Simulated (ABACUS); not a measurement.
## A series of single points on CoO

System: CoO (I4/mmm, 2 atoms in the cell).
Method: Kohn-Sham DFT of a periodic cell, PBE, PseudoDojo NC SR 0.4.1 PBE standard, spin-polarised (ABACUS 3.10.1).

The 7 runs differ only in the geometry, by an even scaling of the cell at fixed fractional positions. The structure derives from an entry of the Crystallography Open Database.

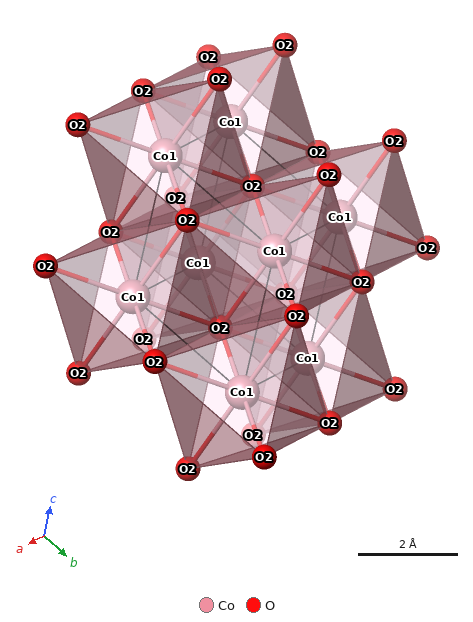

Figure 1. The structure of run 4 (polyhedral view of the cell of the calculation, seen slightly off an axis; polyhedra are completed across the faces of the cell; atoms are numbered from 1 in the order of the input).

**Input file of run 4**
```
INPUT_PARAMETERS
suffix              CoO
calculation         scf
basis_type          lcao
pseudo_dir          ./
orbital_dir         ./
symmetry            1
dft_functional      pbe
ecutwfc             100
pseudo_rcut         10
nspin               2
nbands              17
ks_solver           genelpa
smearing_method     fd
smearing_sigma      0.00367493
scf_thr             1e-07
scf_nmax            100
mixing_type         broyden
mixing_beta         0.4
cal_force           1
cal_stress          1
out_mul             1
```

**File STRU of run 4**
```
ATOMIC_SPECIES
Co 58.9332 Co.upf
O 15.9990 O.upf

NUMERICAL_ORBITAL
Co_confined-atom_7au_3s2p2d1f.orb
O_confined-atom_6au_2s2p1d.orb

LATTICE_CONSTANT
1.8897261246

LATTICE_VECTORS
-1.5080000000 1.5080000000 2.1072475377
1.5080000000 -1.5080000000 2.1072475377
1.5080000000 1.5080000000 -2.1072475377

ATOMIC_POSITIONS
Direct

Co
0.0
1
0.0000000000 0.0000000000 0.0000000000 1 1 1 mag 2

O
0.0
1
0.5000000000 0.5000000000 0.0000000000 1 1 1 mag 0
```

**File KPT of run 4**
```
K_POINTS
0
Gamma
12 12 12 0 0 0
```

Command:
```bash
OMP_NUM_THREADS=1 mpirun -np 4 abacus > log
```

Run 6 differs from it as follows:
```diff
--1.5080000000 1.5080000000 2.1072475377
-1.5080000000 -1.5080000000 2.1072475377
-1.5080000000 1.5080000000 -2.1072475377
+-1.5278443810 1.5278443810 2.1349776590
+1.5278443810 -1.5278443810 2.1349776590
+1.5278443810 1.5278443810 -2.1349776590
```

**Results, with one run withheld**

| run | volume per atom (Å³) | free energy per atom, from the lowest run given (meV) | pressure (GPa) |
| --- | --- | --- | --- |
| 1 | 9.009 | 24.19 | 13.15 |
| 2 | 9.201 | 11.11 | 8.75 |
| 3 | 9.392 | 3.23 | 4.60 |
| 4 | 9.584 | 0.00 | 0.74 |
| 5 | 9.776 | 1.25 | −2.80 |
| 6 | 9.967 | ? | ? |
| 7 | 10.159 | 15.53 | −8.93 |

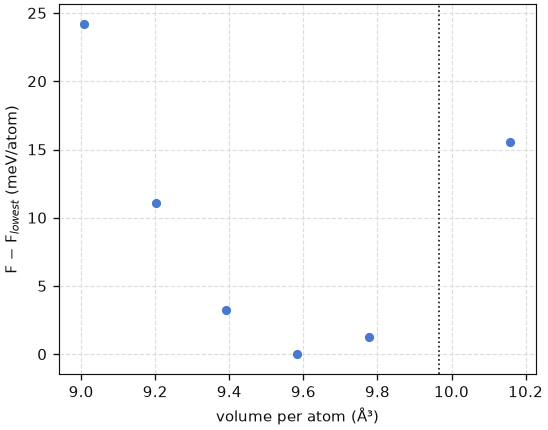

Figure 2. Free energy per atom of the runs given; the dotted line marks run 6.

Estimate the energy of run 6 from the others.

A cubic polynomial in V^(−2/3) (the Birch–Murnaghan form), fitted to the 6 runs given, misses them by at most 0.02 meV per atom. With x = V^(−2/3) − 0.22282 Å⁻², it reads F = 0.7462 + 903.95 x + 2.4733e+05 x² − 6.181e+05 x³ (meV per atom). At run 6 it gives 6.49 meV per atom, and the run itself gives 6.63. The slope of the fit gives a pressure −dF/dV of −6.01 GPa there, and the run prints −6.02 GPa. The fit has its minimum at 9.625 Å³ per atom, where V d²F/dV² gives 181 GPa. Cell shape and fractional positions are held, so this is the stiffness under even scaling; the relaxed bulk modulus wasn't computed.

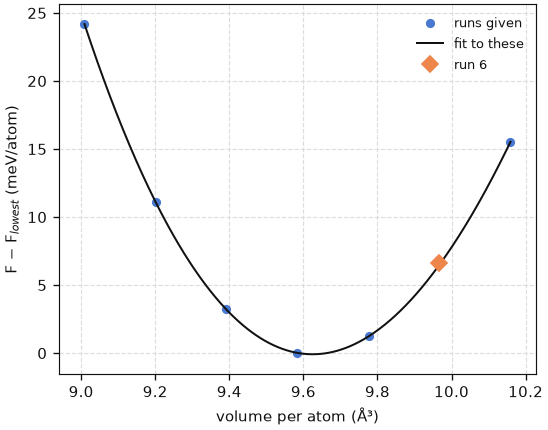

Figure 3. The fit and the withheld run.

**Some lines of the output (run 6)**
```
[...]
 E_Fermi        0.9980851338         13.5796449087
 E_Fermi        0.9978877680         13.5769596095
 E_Fermi        0.9979346683         13.5775977207
 E_Fermi        0.9979632412         13.5779864747
 E_Fermi        0.9979925334         13.5783850157
 E_Fermi        0.9979944644         13.5784112886
 E_Fermi        0.9979950076         13.5784186786
 E_Fermi        0.9979958333         13.5784299131
 E_KS(sigma->0) -339.0569404855      -4613.1063370491
 E_Fermi        0.9979956404         13.5784272880
 final etot is -4613.1226104 eV
 EFERMI = 13.578427288 eV
 TOTAL-PRESSURE: -60.219243 KBAR
 !FINAL_ETOT_IS -4613.1226103913759289 eV
```

Notes: Points of doubt noted for this run: home made orbitals.

Wall times with 2 atoms in the input: PBE equation of state (6 runs), 23 to 26 s each; PBE single point, 27 s. They ran on 4 MPI ranks of AMD EPYC 7B13 (Zen 3). The times give a sense of scale, and aren't a controlled comparison. The hosts were shared, so the times are rough.
